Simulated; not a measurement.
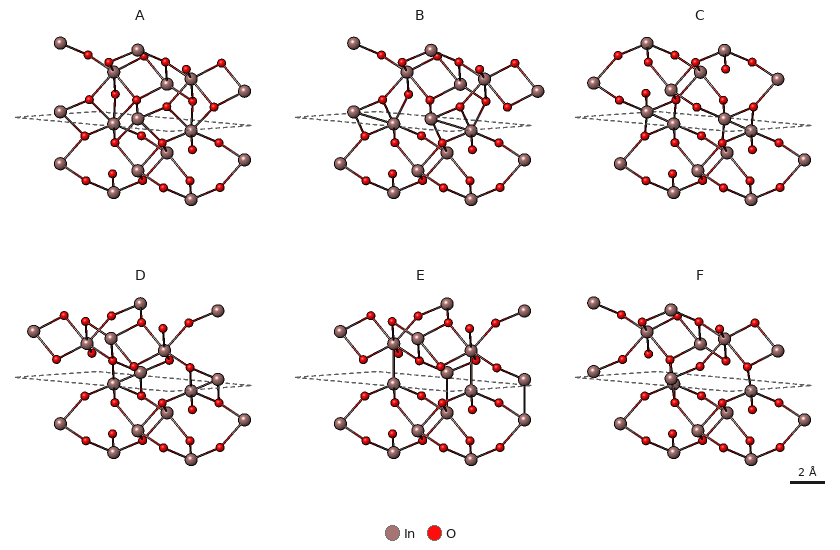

A scan of a crystal of In2O3 (R-3c) along one coordinate. A ball-and-stick model of the layers on both sides of the dashed plane, seen from the side, nearly along that plane.

Level of theory: DFT LDA, scalar-relativistic, plane waves, PAW. Set-up: plane-wave cutoff 420 eV; k-point mesh 6 × 6 × 3; occupations gaussian; smearing width 0.05 eV; no spin polarisation. Energies (free energies at the smearing named) are counted from the relaxed crystal.

**Which coordinate changes from frame to frame?**

The crystal above a cut along the (0 0 1) plane of the conventional cell (between a plane of In below and one of In above, 0.70 Å apart) is slid rigidly by fractions of an in-plane lattice vector 9.46 Å long (a generalised stacking fault). In the frames the slip is 0.00 (A), 0.083 (B), 0.167 (C), 0.50 (D), 0.667 (E), 0.833 (F). One cut stands in each cell, which starts 9.6 Å high; nothing is relaxed, and the dashed outline marks the cut. Their energies are 0 mJ/m², 2210 mJ/m², 11967 mJ/m², 11853 mJ/m², 3670 mJ/m², 3890 mJ/m².

Run times: 6 of the runs behind this (LDA single point; inputs of 20 atoms) took 40 s to 2.1 min of wall time each (median 95 s), on 2 threads of Intel Xeon at 2.5 GHz (Skylake/Cascade Lake). The hosts were shared with other jobs. The program was a development build.
